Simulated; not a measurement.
# Single-point calculation, with input and output: TaZn12In7O24 (charge +1) (part 1 of 3)

The run: single-point calculation of TaZn12In7O24 (defect cell, 44 atoms in the cell, total charge +1). Method and program: DFT PBE, scalar-relativistic, plane waves, PAW, spin-polarised.

The structure derives from a Materials Project entry.

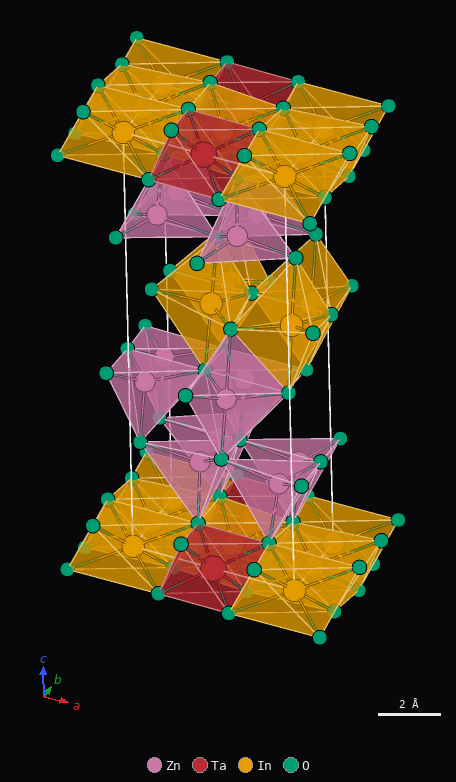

*The input geometry (polyhedral view of the cell of the calculation, seen slightly off an axis; polyhedra are completed across the faces of the cell). An atom can appear more than once, as a periodic image.*

**The input**
```yaml
crystal:
  lattice:
    - [6.913368, 0.0, 0.0]
    - [-3.456684, -5.987154, -1.0e-06]
    - [0.0, 1.995718, -14.162678]
  atoms:
    - { symbol: Zn, position: [0.631476759, 0.2583411972, 0.7865363439] }
    - { symbol: Zn, position: [0.1353644706, 0.7651030006, 0.7825558369] }
    - { symbol: Zn, position: [0.6328166443, 0.7659282996, 0.7818269022] }
    - { symbol: Zn, position: [0.133864594, 0.2600779652, 0.7846856201] }
    - { symbol: Zn, position: [0.8653713936, 0.7349267196, 0.2118488739] }
    - { symbol: Zn, position: [0.3719165808, 0.2338009347, 0.2168402941] }
    - { symbol: Zn, position: [0.861802043, 0.2341604473, 0.215942584] }
    - { symbol: Zn, position: [0.3718740348, 0.7453262241, 0.218190287] }
    - { symbol: Zn, position: [0.568230099, 0.1344872753, 0.4003121905] }
    - { symbol: Zn, position: [0.0642994076, 0.6267654861, 0.3905130511] }
    - { symbol: Zn, position: [0.5626955447, 0.627139404, 0.3909721276] }
    - { symbol: Zn, position: [0.0660944914, 0.131430099, 0.3890903568] }
    - { symbol: Ta, position: [0.4994525341, -0.0024103382, -0.0005552752], spin: 0.2 }
    - { symbol: In, position: [0.0004428626, 0.4994263451, 0.0010145106] }
    - { symbol: In, position: [0.4994253903, 0.4997357179, 0.0007735032] }
    - { symbol: In, position: [0.0013428818, 0.0008957664, -0.0003029157] }
    - { symbol: In, position: [0.9332106364, 0.8643981736, 0.5860474356] }
    - { symbol: In, position: [0.4335719543, 0.3626638665, 0.5907167441] }
    - { symbol: In, position: [0.9317393119, 0.3615875209, 0.5913484279] }
    - { symbol: In, position: [0.4307119417, 0.8608562253, 0.5860324653] }
    - { symbol: O, position: [0.9589661862, 0.9148989407, 0.7508788628] }
    - { symbol: O, position: [0.4686603184, 0.4178518171, 0.7493245509] }
    - { symbol: O, position: [0.9544909502, 0.4165803737, 0.7502279159] }
    - { symbol: O, position: [0.4612900686, 0.9205386355, 0.7416493255] }
    - { symbol: O, position: [0.5434336393, 0.0863144385, 0.2588067732] }
    - { symbol: O, position: [0.0394443706, 0.5811377304, 0.2477280531] }
    - { symbol: O, position: [0.5385410531, 0.5800972176, 0.2484094787] }
    - { symbol: O, position: [0.0401641332, 0.0808180674, 0.2468427313] }
    - { symbol: O, position: [0.595753328, 0.1888674015, 0.566038422] }
    - { symbol: O, position: [0.0976811211, 0.697476751, 0.5961770033] }
    - { symbol: O, position: [0.6015847202, 0.6985567915, 0.5956287296] }
    - { symbol: O, position: [0.1036340485, 0.2031000086, 0.6085963367] }
    - { symbol: O, position: [0.906127908, 0.8115774715, 0.4299456985] }
    - { symbol: O, position: [0.3984883431, 0.312863887, 0.4318417415] }
    - { symbol: O, position: [0.916084684, 0.3132602864, 0.431999574] }
    - { symbol: O, position: [0.4000303707, 0.8003444921, 0.4290819913] }
    - { symbol: O, position: [0.6335306083, 0.2698014595, 0.9275085632], spin: 0.2 }
    - { symbol: O, position: [0.1953703766, 0.8278006046, 0.9261125851], spin: 0.2 }
    - { symbol: O, position: [0.6314779187, 0.8263491223, 0.9251798046], spin: 0.2 }
    - { symbol: O, position: [0.1688113167, 0.3156306649, 0.9302751861] }
    - { symbol: O, position: [0.8318171444, 0.6833303766, 0.0682079331] }
    - { symbol: O, position: [0.3669317575, 0.1722649885, 0.0744434644], spin: 0.2 }
    - { symbol: O, position: [0.8069770402, 0.1698530355, 0.0736176528], spin: 0.2 }
    - { symbol: O, position: [0.3679545792, 0.7306287962, 0.0752357831], spin: 0.2 }
magnetization:
  spin_polarized: true
total_charge: 1
basis:
  ecutwfc: 420
  fft_grid_basis: typed
kpoints:
  mp_grid: { grid: [2, 2, 1] }
hamiltonian:
  xc: pbe
  pseudopotentials: { kind: paw }
scf:
  occupations: { method: gaussian, width: 0.05 }
output:
  forces: true
  stress: false
  eigenvalues: true
  bader: true
  write_density: true
  volumetric_format: npy
  populations: true
```

Run on 4 threads of Arm Neoverse V1, 24 GiB of memory available, shared host.

Launch command:
```bash
dft run input.yaml --threads 4 --pin off --max-ram 10240MiB --backend cpu --events-out ev --progress --plain --runs-dir out
```

**Output**
```
Engine: dft, aarch64-unknown-linux-gnu
Pseudopotentials: kind: paw
Pseudopotential: Zn, paw, valence charge 12, recommended cutoff 420 eV (normal), Zn.paw
Pseudopotential: Ta, paw, valence charge 13, recommended cutoff 420 eV (normal), Ta.paw
Pseudopotential: In, paw, valence charge 13, recommended cutoff 420 eV (normal), In.paw
Pseudopotential: O, paw, valence charge 6, recommended cutoff 420 eV (normal), O.paw
Functional definition: PBE
  parameter kappa = 0.804
  parameter beta = 0.06672455060314922
  exchange = pbe_x(kappa = kappa, mu = beta*pi^2/3)
  correlation = pbe_c(beta = beta)
Crystal: 44 atoms, lattice volume = 586.213 Å³
Basis set: ecut = 420 eV, 11459 PW (Γ), exchange–correlation on 96×96×192 points (8 copies of the dense FFT grid, shifted against one another)
Bands: 241, of which v1, the nominal top of the filled ones, is band 196 counted from 1 (195 counted from 0)
Symmetry: 1 space group operations
Space group: P1 (ITA 1), of the structure as read, at distance tolerance 8.4e-5 Å
Magnetic group: BNS 1.1 (UNI 1), of the structure as read, at distance tolerance 8.4e-5 Å
k-points: 4
Non-local potential: Zn, projectors of the file, l = 0: 2, l = 1: 2, l = 2: 3, l = 3: 1
Non-local potential: Ta, projectors of the file, l = 0: 3, l = 1: 2, l = 2: 2, l = 3: 1
Non-local potential: In, projectors of the file, l = 0: 2, l = 1: 2, l = 2: 2, l = 3: 2
Non-local potential: O, projectors of the file, l = 0: 2, l = 1: 2, l = 2: 1
PAW form: soft (Blöchl's): semilocal exchange-correlation on the pseudo side does not see the compensation charge
PAW one-centre angular grid: Zn, 590 points (default); XC on 64 Gauss nodes
PAW one-centre angular grid: Ta, 590 points (default); XC on 64 Gauss nodes
PAW one-centre angular grid: In, 590 points (default); XC on 64 Gauss nodes
PAW one-centre angular grid: O, 110 points (default); XC on 64 Gauss nodes
Initial density: superposition of atomic densities (chi_scale 0.1, normalization cell, long waves kept (reshape's long-wave potential 0.74 eV rms))
Starting moments: Σ|m| = 1.4 μB on 7 of 44 sites
Initial wavefunctions: pseudopotential atomic-orbital guess
Functional: x = pbe(κ = 0.804, μ = 0.2195149727645171), c = pbe(β = 0.06672455060314922)
SCF iter   1: F=—  HF=-102583.623476 eV  |F-HF|=—  |Δ(HF+E_count)|=         —  Δρ=4.87e-2 (↑4.87e-2 ↓4.63e-2)  dr2=4.09e1  dr2_m=1.83e-1  M=0.000 μB ∫|m|=0.157 μB  β_m=0.30  ethr=3.10e-3  ⟨swp⟩=6.0  Hψ=7544  notcnv=0  defer=5
Mixer restart at iter 1: flushing history
preconditioner: auto → Resta (q_TF=auto, 2.550 Å⁻¹)  ε∞=5.3  [insulator: Δε(μ)=0.240 eV  Ē_g=14.505 eV  σ=0.050 eV  W_gap=1.00  n_scr=160 (ndim 8)  ℏωp=30.0 eV  f_vac=0.005  D(μ)=0.02/eV (n_scr^D=0)  ε∞_Penn≈5.3]
spin=Collinear: Resta preconditioning applied to the charge; magnetization (m = ρ↑ − ρ↓) channel mixes plain (no charge-response kernel on spin).
SCF iter   2: F=—  HF=-102576.152685 eV  |F-HF|=—  |Δ(HF+E_count)|=    7.47e0  Δρ=2.72e-2 (↑2.72e-2 ↓2.66e-2)  dr2=1.47e1  dr2_m=1.00e-1  M=0.000 μB ∫|m|=0.109 μB  β_m=0.46  ethr=3.10e-3  ⟨swp⟩=2.0  Hψ=3350  notcnv=0  defer=298
SCF iter   3: F=—  HF=-102576.948603 eV  |F-HF|=—  |Δ(HF+E_count)|=   7.96e-1  Δρ=1.03e-2 (↑9.37e-3 ↓1.03e-2)  dr2=2.40e0  dr2_m=1.23e-2  M=0.000 μB ∫|m|=0.055 μB  β_m=0.56  ethr=3.10e-3  ⟨swp⟩=3.0  Hψ=3519  notcnv=0  defer=315
SCF iter   4: F=—  HF=-102578.331645 eV  |F-HF|=—  |Δ(HF+E_count)|=    1.38e0  Δρ=3.83e-3 (↑3.83e-3 ↓3.78e-3)  dr2=3.24e-1  dr2_m=2.68e-4  M=-0.001 μB ∫|m|=0.016 μB  β_m=0.65  ethr=6.14e-4  ⟨swp⟩=2.8  Hψ=3807  notcnv=0  defer=300
SCF iter   5: F=—  HF=-102578.393219 eV  |F-HF|=—  |Δ(HF+E_count)|=   6.16e-2  Δρ=1.91e-3 (↑1.91e-3 ↓1.90e-3)  dr2=8.38e-2  dr2_m=2.63e-5  M=-0.003 μB ∫|m|=0.009 μB  β_m=0.76  ethr=8.28e-5  ⟨swp⟩=2.0  Hψ=3018  notcnv=0  defer=300
SCF iter   6: F=—  HF=-102578.417497 eV  |F-HF|=—  |Δ(HF+E_count)|=   2.43e-2  Δρ=1.11e-3 (↑1.11e-3 ↓1.11e-3)  dr2=3.21e-2  dr2_m=4.24e-7  M=-0.001 μB ∫|m|=0.003 μB  β_m=0.67  ethr=2.14e-5  ⟨swp⟩=2.0  Hψ=3410  notcnv=0  defer=300
SCF iter   7: F=—  HF=-102578.415895 eV  |F-HF|=—  |Δ(HF+E_count)|=   1.60e-3  Δρ=3.33e-4 (↑3.24e-4 ↓3.33e-4)  dr2=2.56e-3  dr2_m=1.34e-6  M=-0.002 μB ∫|m|=0.003 μB  β_m=0.83  ethr=8.21e-6  ⟨swp⟩=2.0  Hψ=3344  notcnv=0  defer=300
SCF iter   8: F=—  HF=-102578.419996 eV  |F-HF|=—  |Δ(HF+E_count)|=   4.10e-3  Δρ=2.55e-4 (↑2.55e-4 ↓2.55e-4)  dr2=1.35e-3  dr2_m=8.40e-8  M=-0.002 μB ∫|m|=0.002 μB  β_m=0.73  ethr=6.56e-7  ⟨swp⟩=2.0  Hψ=3525  notcnv=0  defer=300
SCF iter   9: F=—  HF=-102578.420090 eV  |F-HF|=—  |Δ(HF+E_count)|=   9.40e-5  Δρ=8.51e-5 (↑8.51e-5 ↓8.40e-5)  dr2=1.78e-4  dr2_m=3.95e-8  M=-0.002 μB ∫|m|=0.002 μB  β_m=0.73  ethr=3.45e-7  ⟨swp⟩=2.0  Hψ=3621  notcnv=0  defer=300
SCF iter  10: F=—  HF=-102578.420152 eV  |F-HF|=—  |Δ(HF+E_count)|=   6.20e-5  Δρ=4.07e-5 (↑4.02e-5 ↓4.07e-5)  dr2=3.58e-5  dr2_m=1.35e-8  M=-0.001 μB ∫|m|=0.002 μB  β_m=0.72  ethr=4.56e-8  ⟨swp⟩=2.0  Hψ=3476  notcnv=0  defer=300
SCF iter  11: F=—  HF=-102578.420006 eV  |F-HF|=—  |Δ(HF+E_count)|=   1.46e-4  Δρ=2.00e-5 (↑2.00e-5 ↓1.97e-5)  dr2=1.02e-5  dr2_m=7.25e-9  M=-0.001 μB ∫|m|=0.002 μB  β_m=0.75  ethr=9.16e-9  ⟨swp⟩=2.0  Hψ=3462  notcnv=0  defer=300
SCF iter  12: F=—  HF=-102578.420011 eV  |F-HF|=—  |Δ(HF+E_count)|=   5.60e-6  Δρ=7.96e-6 (↑7.96e-6 ↓7.78e-6)  dr2=1.77e-6  dr2_m=3.88e-9  M=-0.001 μB ∫|m|=0.001 μB  β_m=0.83  ethr=2.62e-9  ⟨swp⟩=2.0  Hψ=2990  notcnv=0  defer=300
SCF iter  13: F=—  HF=-102578.420013 eV  |F-HF|=—  |Δ(HF+E_count)|=   2.04e-6  Δρ=6.68e-6 (↑6.68e-6 ↓6.40e-6)  dr2=9.92e-7  dr2_m=2.57e-9  M=-0.001 μB ∫|m|=0.001 μB  β_m=0.69  ethr=4.54e-10  ⟨swp⟩=2.0  Hψ=3426  notcnv=0  defer=300
SCF iter  14: F=—  HF=-102578.420013 eV  |F-HF|=—  |Δ(HF+E_count)|=   1.27e-7  Δρ=1.67e-6 (↑1.67e-6 ↓1.55e-6)  dr2=1.03e-7  dr2_m=1.34e-9  M=-0.001 μB ∫|m|=0.001 μB  β_m=0.77  ethr=2.54e-10  ⟨swp⟩=2.0  Hψ=3324  notcnv=0  defer=300
SCF iter  15: F=—  HF=-102578.420014 eV  |F-HF|=—  |Δ(HF+E_count)|=   6.58e-8  Δρ=1.31e-6 (↑1.25e-6 ↓1.31e-6)  dr2=3.03e-8  dr2_m=9.95e-10  M=-0.001 μB ∫|m|=0.001 μB  β_m=0.70  ethr=2.56e-11  ⟨swp⟩=11.6  Hψ=10026  notcnv=0
SCF iter  16: F=—  HF=-102578.420014 eV  |F-HF|=—  |Δ(HF+E_count)|=   5.03e-9  Δρ=6.72e-7 (↑4.83e-7 ↓6.72e-7)  dr2=6.87e-9  dr2_m=8.00e-10  M=-0.001 μB ∫|m|=0.001 μB  β_m=0.78  ethr=7.76e-12  ⟨swp⟩=3.0  Hψ=4577  notcnv=0
SCF iter  17: F=—  HF=-102578.420014 eV  |F-HF|=—  |Δ(HF+E_count)|=   5.18e-9  Δρ=4.67e-7 (↑3.67e-7 ↓4.67e-7)  dr2=1.80e-9  dr2_m=5.60e-10  M=-0.001 μB ∫|m|=0.001 μB  β_m=0.89  ethr=1.76e-12  ⟨swp⟩=2.9  Hψ=4073  notcnv=0
SCF iter  18: F=-102578.420014 eV  HF=-102578.420014 eV  |F-HF|=8.44e-10  |Δ(HF+E_count)|=   2.79e-9  Δρ=3.70e-7 (↑3.70e-7 ↓3.00e-7)  dr2=9.95e-10  dr2_m=3.49e-10  M=-0.000 μB ∫|m|=0.001 μB  ethr=1.00e-12  ⟨swp⟩=2.8  Hψ=3763  notcnv=0
SCF 1 converged in 18 iterations: F = -102578.420014 eV  dr2 = 9.95e-10
  greatest PAW one-centre occupation: 0.999 electrons in one spin orbital (limit 2), on the Ta atom at site 12 (counted from 0), in its partial waves of l = 0
```

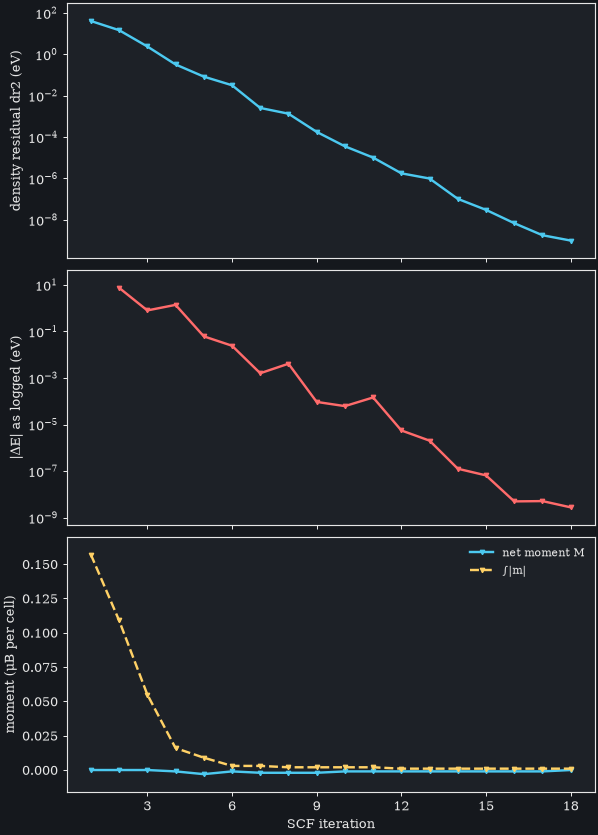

*Convergence of the self-consistent field: density residual dr2, size of the energy change and magnetic moment against the SCF iteration.*

The residual falls at every step. The net moment stays at 0.0 μB per cell, and ∫|m| falls to zero.

```
WARN: the starting moments were not kept: the SCF closed with an absolute magnetisation of 5.6e-4 μB, where they sum to 1.4 μB in size (7 sites). That is at most 0.1 of that sum. Measured as dr2_m measures the in/out step, that magnetisation stands 2.3e-8 eV from none, at or under the dr2_threshold of 1.0e-7 eV: it is no larger than a step whose dr2_m would equal this threshold. The system may hold no moment; this SCF shows only that its start led to no more than that. To try another start: raise the starting moments (crystal.atoms[].spin, magnetization.per_species, magnetization.initial_magnetization, or on a non-collinear deck that types none of these the spinor_matrix: blocks that start its atoms; where the total moment is fixed, keep their sum and leave initial_magnetization as it is; typed ones take the place of any that the run laid by itself, positive ones on a crystal's lanthanoids without a Hubbard term where scf.initial_density.shell_occupations: [] is typed) or, if the notice of its spin-set hold's release reads "site moments contracting" or "site moments show no strong build", lengthen the hold (scf.mixing.spin_hold: { on: { confirm: 4 } }). Each may lead to a state that holds a moment. A second SCF, from the converged charge density, with the starting moments and any scf.initial_density.shell_occupations laid on it anew, would have followed, and was not run: the deck does not ask for one (magnetization.retry_lost_moments is false, the default). To let it run, set magnetization.retry_lost_moments: true and run the deck again, where that key's refused combinations let it; where memory then withholds it, that run's warning says so.
SCF converged after 18 iterations
Magnetization: -0.0005 μB (195.4998 up, 195.5002 down)
Absolute magnetization: 0.0006 μB (∫|ρ↑−ρ↓|, with the PAW one-centre terms)
Spin contamination: 0.0000 ħ² per cell (⟨S²⟩ above its minimum at these occupations)
Per-site moments (μB) at R_I (Å): [(-2.3157182602907097e-7, 0.8283023695838803), (-2.6358405176910503e-7, 0.8394376633544539), (-3.4019605921194325e-7, 0.8381646227561311), (-1.0650826483803004e-6, 0.8480045544950088), (-9.153522294194455e-7, 0.8395070449283892), (-2.9393250677305767e-7, 0.8358628987452484), (-1.9275064248712314e-7, 0.8350265445383589), (-2.0658430352451984e-7, 0.8391684045087385), (-5.362518890730567e-7, 0.8266956809616708), (-6.71044514738527e-7, 0.8341993808531301), (-5.167280769242188e-7, 0.8328687348378654), (-4.7468197334409064e-7, 0.8310649339329883), (-7.624341899465442e-5, 0.8385131688229229), (-4.662886307252965e-5, 0.9302699806719206), (2.5590940639530724e-7, 0.8856040545711893), (-5.101560213313249e-6, 0.9282381499395392), (-5.580265270750291e-7, 0.8248037492429935), (-5.700133076129425e-7, 0.826010034504364), (-6.630326903061569e-7, 0.8260724786277047), (-5.363512436144825e-7, 0.8287015902534869), (-3.4010087614150004e-6, 0.8381646227561311), (-3.481798933659258e-6, 0.840270855664008), (-4.061299407245384e-6, 0.8400827281607781), (-2.7881229148895633e-6, 0.8393436962040622), (-2.332386432042722e-6, 0.8266956809616708), (-4.044762759150936e-6, 0.8341993808531301), (-3.035401994250223e-6, 0.8328687348378654), (-2.821819227283676e-6, 0.8310649339329883), (-7.097797379626657e-7, 0.8321911203317451), (-8.63563151625288e-7, 0.8248037492429935), (-7.129525802231862e-7, 0.8248908828415854), (-8.453670431851325e-7, 0.8284752563181398), (-1.3281399075507765e-6, 0.8574628574857021), (-1.5866020807192838e-6, 0.8413466253604084), (-1.573859049897629e-6, 0.8402831550037937), (-1.4213320888025525e-6, 0.8438052338556111), (4.597265054708303e-6, 0.8283023695838803), (5.364762483428935e-6, 0.8385131688229229), (2.980889911252682e-6, 0.8392588644172609), (-4.042875928090319e-5, 0.8509720436393142), (-3.9781748144156046e-5, 0.8395070449283892), (2.7333528250070124e-6, 0.8358628987452484), (4.4680539660375e-6, 0.8350265445383589), (4.971521867898364e-6, 0.8391684045087385)]
Free energy (F): -102578.420014 eV
Harris-Foulkes:  -102578.420014 eV  (|F-HF|=8.44e-10)
Internal energy: -102578.410942 eV  (E = F + TS)
E sigma→0 (E₀):  -102578.415478 eV
Entropy (-TS):   -0.009071 eV (-0.206 meV/atom)
Fermi energy:    8.997729 eV
--- Per-component energies (eV) ---
  E_band       = -100.137358
  E_kinetic    = 7806.224587
  E_local      = -37371.468577  (includes V_loc(G=0)·N_el)
  E_nonlocal   = 11195.474163
  E_hartree    = 15001.493981
  E_xc         = -5098.627541
  E_vxc        = -3727.978505  (∫ρ·V_xc dr)
  E_paw        = -63299.723986  (= ΣΔE_a)
  E_vpaw       = -8005.429420  (= ΣTr[D̂ρ^β])
  E_aug_tail   = 0.053753  (compensation charges beyond the density's cutoff)
  E_ewald      = -30811.837323
  E_smearing   = -0.009071  (= −TS)
  E_closure    = 0.000000  (closes the sum)
  E_deformation_potential = 14.661004  (in the stress; not in F)
  Σ components = -102578.420014   (vs F -102578.420014, Δ=0.00e0)
```

The run behind this (44 atoms in its input) took 3.4 min of wall time on 4 threads of Arm Neoverse V1. The machine was shared, so the time is rough. The program was a development build.
